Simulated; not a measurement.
## Mending a single-point calculation on LaAs

System: LaAs (Fm-3m, 2 atoms in the cell).
Method of run A: DFT, r2SCAN, plane waves, PAW.

The structure derives from an entry of the Crystallography Open Database. Text and figures count atoms from 1; the logs count them from 0 in places.

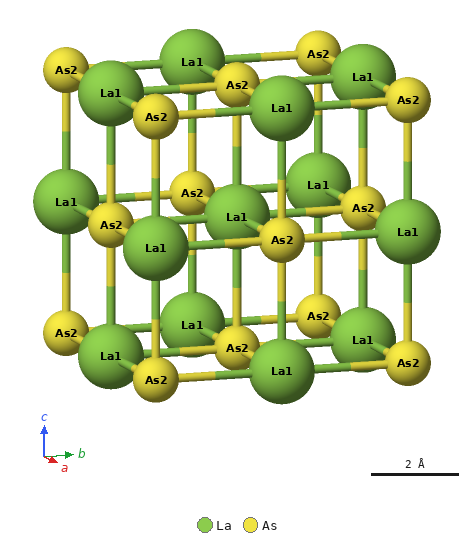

Figure 1. The structure as given in the input (ball-and-stick view of the cell 4 times as large as that of the calculation, set on its symmetry axes, seen slightly off an axis; atoms are numbered from 1 in the order of the input). An atom can appear more than once, as a periodic image. Near neighbours in the periodic cell (some may lie outside the picture): La has 6 As at 3.08 Å; As has 6 La at 3.08 Å.

### Input, run A
```yaml
crystal:
  lattice:
    - [0.0, 3.0755, 3.0755]
    - [3.0755, 0.0, 3.0755]
    - [3.0755, 3.0755, 0.0]
  atoms:
    - { symbol: Xx, position: [0.5, 0.5, 0.5] }
    - { symbol: As, position: [0.0, 0.0, 0.0] }
hamiltonian:
  xc: r2scan
  pseudopotentials: { kind: paw }
kpoints:
  mp_grid: { grid: [4, 4, 4] }
scf:
  occupations: { method: fermi_dirac, width: 0.05 }
  max_iter: 60
output:
  forces: true
  stress: true
  eigenvalues: true
```

Launched with:
```bash
dft run input.yaml --threads 2 --pin off --max-ram 5632MiB --backend cpu --events-out ev --progress --plain --runs-dir out
```

Hardware: 2 threads of Arm Neoverse V2, 24 GiB of memory available, shared host.

### Output (run A)
```
Error: YAML parse error: error: line 7 column 17: `Xx` is not an element symbol (H … Og, case-exact)
 --> <input>:7:17
  |
5 |     - [3.0755, 3.0755, 0.0]
6 |   atoms:
7 |     - { symbol: Xx, position: [0.5, 0.5, 0.5] }
  |                 ^ `Xx` is not an element symbol (H … Og, case-exact)
8 |     - { symbol: As, position: [0.0, 0.0, 0.0] }
9 | hamiltonian:
  |
```

What should be changed in this input?

This input holds a deliberate fault: an unknown element (`crystal.atoms[0].symbol`). The program refused the input: “YAML parse error: error: line 7 column 17: `Xx` is not an element symbol (H … Og, case-exact) --> <input>:7:17 | 5 | - [3.0755, 3.0755, 0.0] 6 | atoms: 7 | - { symbol: Xx, position: [0.5, 0.5, 0.5] } | ^ `Xx` is not an element symbol (H … Og, case-exact) 8 | - { symbol: As, position: [0.0, 0.0, 0.0] } 9 | hamiltonian: |”

A run of the same system that converges differs from this input as follows (lines with − go, lines with + come):
```diff
-    - { symbol: Xx, position: [0.5, 0.5, 0.5] }
+    - { symbol: La, position: [0.5, 0.5, 0.5] }
-  max_iter: 60
```

### Output, shortened to warnings, some set-up lines, iterations and results (run B)
```
Basis set: ecut = 500 eV, 1459 PW (Γ), exchange–correlation on 128×128×128 points (64 copies of the dense FFT grid, shifted against one another)
Symmetry: 48 space group operations
k-points: 8 of 64
Initial density: superposition of atomic densities (neutral atoms: chi_scale 0, normalization atom), corrected by the library's trained network
[...]
SCF iter   1: F=—  HF=-11132.864404 eV  |F-HF|=—  |Δ(HF+E_count)|=         —  Δρ=9.72e-3  dr2=1.27e-1  dr2_τ=7.19e-3  ethr=1.77e-3  ⟨swp⟩=4.0  Hψ=561  notcnv=0
SCF iter   2: F=—  HF=-11132.886326 eV  |F-HF|=—  |Δ(HF+E_count)|=   2.19e-2  Δρ=5.13e-3  dr2=3.54e-2  dr2_τ=5.04e-4  ethr=4.89e-4  ⟨swp⟩=4.0  Hψ=361  notcnv=0
SCF iter   3: F=—  HF=-11132.878158 eV  |F-HF|=—  |Δ(HF+E_count)|=   8.17e-3  Δρ=1.48e-3  dr2=2.36e-3  dr2_τ=4.87e-5  ethr=1.36e-4  ⟨swp⟩=3.9  Hψ=296  notcnv=0
SCF iter   4: F=—  HF=-11132.877785 eV  |F-HF|=—  |Δ(HF+E_count)|=   3.73e-4  Δρ=6.54e-4  dr2=1.28e-4  dr2_τ=7.08e-6  ethr=9.08e-6  ⟨swp⟩=2.1  Hψ=272  notcnv=0
SCF iter   5: F=—  HF=-11132.877879 eV  |F-HF|=—  |Δ(HF+E_count)|=   9.46e-5  Δρ=1.88e-4  dr2=3.06e-5  dr2_τ=2.78e-7  ethr=4.92e-7  ⟨swp⟩=2.0  Hψ=220  notcnv=0
SCF iter   6: F=—  HF=-11132.877886 eV  |F-HF|=—  |Δ(HF+E_count)|=   6.76e-6  Δρ=3.56e-5  dr2=8.92e-7  dr2_τ=1.52e-8  ethr=1.18e-7  ⟨swp⟩=2.0  Hψ=169  notcnv=0
SCF iter   7: F=-11132.877887 eV  HF=-11132.877887 eV  |F-HF|=3.86e-8  |Δ(HF+E_count)|=   5.65e-7  Δρ=7.49e-6  dr2=4.46e-8  dr2_τ=7.68e-10  ethr=3.85e-10  ⟨swp⟩=7.0  Hψ=742  …
SCF 1 converged in 7 iterations: F = -11132.877887 eV  dr2 = 4.46e-8
SCF converged after 7 iterations
Free energy (F): -11132.877887 eV
Harris-Foulkes:  -11132.877887 eV  (|F-HF|=3.86e-8)
Internal energy: -11132.871272 eV  (E = F + TS)
E sigma→0 (E₀):  -11132.874579 eV
Entropy (-TS):   -0.006615 eV (-3.307 meV/atom)
Fermi energy:    10.002172 eV
--- Per-component energies (eV) ---
  E_band       = -279.981386
  E_kinetic    = 295.798990
  E_local      = -2237.692373  (includes V_loc(G=0)·N_el)
  E_nonlocal   = -575.937316
  E_hartree    = 1157.229744
  E_xc         = -207.504706
  E_vxc        = -245.776095  (∫ρ·V_xc dr)
  E_paw        = -7285.589555  (= ΣΔE_a)
  E_vpaw       = 156.857153  (= ΣTr[D̂ρ^β])
  E_aug_tail   = -0.000005  (compensation charges beyond the density's cutoff)
  E_vtau       = 12.310081  (kinetic-family band-sum trace: ∫τ·v_τ [+ j·A + Jᵃ·Aᵃ] dr)
  E_ewald      = -2277.787155
  E_core_change = -1.388895  (= ΣΔE_core)
  E_smearing   = -0.006615  (= −TS)
  E_closure    = -0.000000  (closes the sum)
  Σ components = -11132.877887   (vs F -11132.877887, Δ=0.00e0)
--- Forces (eV/Å), atoms counted from 1 ---
  atom   1  La     0.00000000     0.00000000    -0.00000000
  atom   2  As    -0.00000000     0.00000000     0.00000000
  max |Σ_I F_I| component: 1.56e-29 eV/Å
--- Stress (GPa, compression-positive) ---
        2.018271       0.000000       0.000000
       -0.000000       2.018271      -0.000000
       -0.000000      -0.000000       2.018271
  P = ⅓ Tr σ = 2.0183 GPa (20.183 kbar)
```

### The two runs side by side

| quantity | run A | run B |
| --- | --- | --- |
| outcome | refused | converged |
| free energy per atom (eV) | – | −5566.4389 |
| gap on the mesh (eV) | – | 0.02 |
| pressure (GPa) | – | 2.02 |
| volume per atom (Å³) | – | 29.09 |
| largest force (eV/Å) | – | 0.000 |
| SCF iterations | – | 7 |
| irreducible k-points | – | 8 |
| plane waves at Γ | – | 1459 |

Notes on run B: Points of doubt noted for this run: state may lie high.
